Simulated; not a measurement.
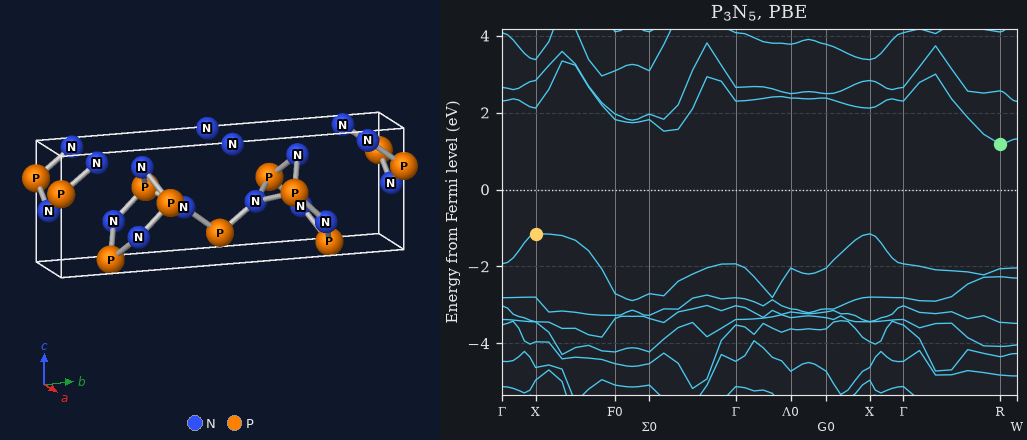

Band structure of P$_{3}$N$_{5}$, space group Imm2 (No. 44), 8 atoms in the cell, a database entry, rescaled, beside the structure. DFT with PBE, PAW plane waves, no spin polarisation, 7×7×7 k mesh, Fermi-Dirac smearing of 0.1 eV. Energies are counted from the Fermi level. The path runs straight from each named point to the next. The path has few k points, so lines between them are rough.

The material is gapped. The gap along this path is 2.34 eV and indirect, from the valence-band top at X to the conduction-band bottom at R; the smallest direct gap is 3.24 eV, at R. The top valence level at X is a single band, not degenerate (spin aside). The top valence band spans 1.7 eV and the lowest conduction band 2.2 eV. The direct gaps are 3.27 eV at X, 3.24 eV at R and 4.42 eV at Λ0.

The atoms aren't at rest in this cell (largest force 2.2 eV/Å), so the relaxed material can differ. The cell is at 8 GPa in this functional.

Run time: the run behind this (8 atoms in its input) took 1.7 min of wall time on one thread (processor not recorded). The program was a development build.
